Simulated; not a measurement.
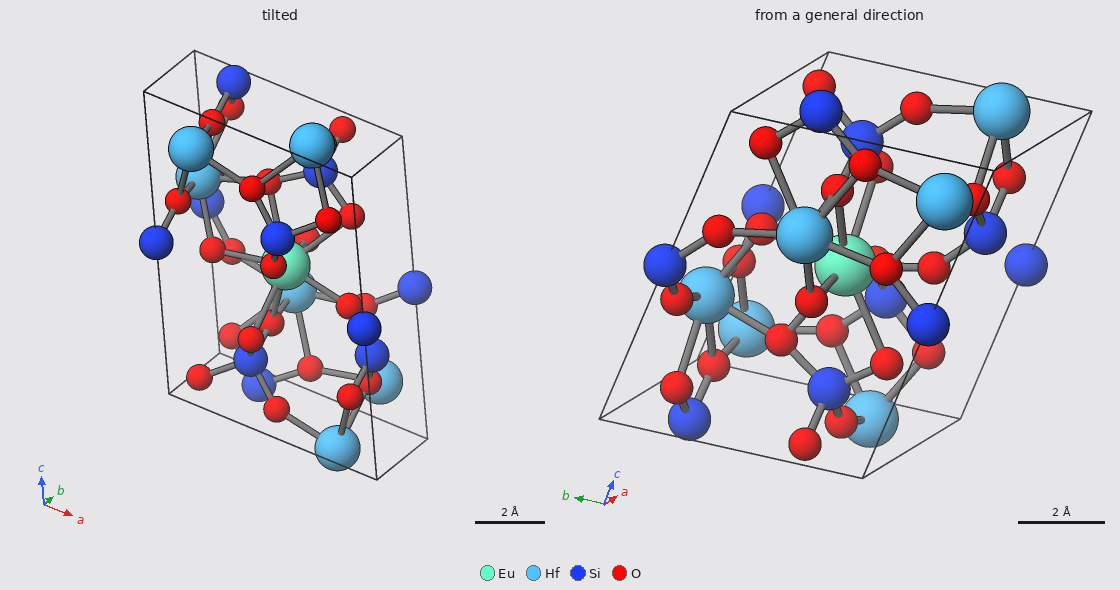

The crystal in a ball-and-stick representation, seen slightly off an axis and from a general direction. The supercell is outlined; an atom on or near a face, edge or corner is repeated at each equivalent position. The host is HfSiO4, in a cell of 36 sites, and the cell carries a charge of -2.

**Name the defect and give its surroundings.**

Europium on a hafnium site (a substitutional impurity). It is bonded to eight O at about 2.2 to 2.5 Å. Not all metal-metal contacts are counted.

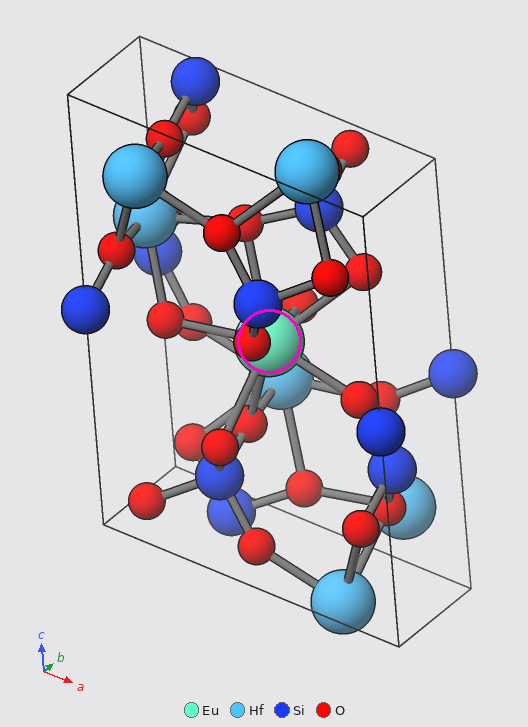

The same cell with a ring at the defect's site.

The atoms were relaxed in the host's cell with DFT PBE+U, scalar-relativistic, plane waves, PAW.

The PBE+U relaxation behind this (36 atoms in its input) needed 2.8 min of wall time on 8 threads of Arm Neoverse N1, with a peak memory of 3.4 GiB. The machine was shared, so the time is rough. The program was a development build.
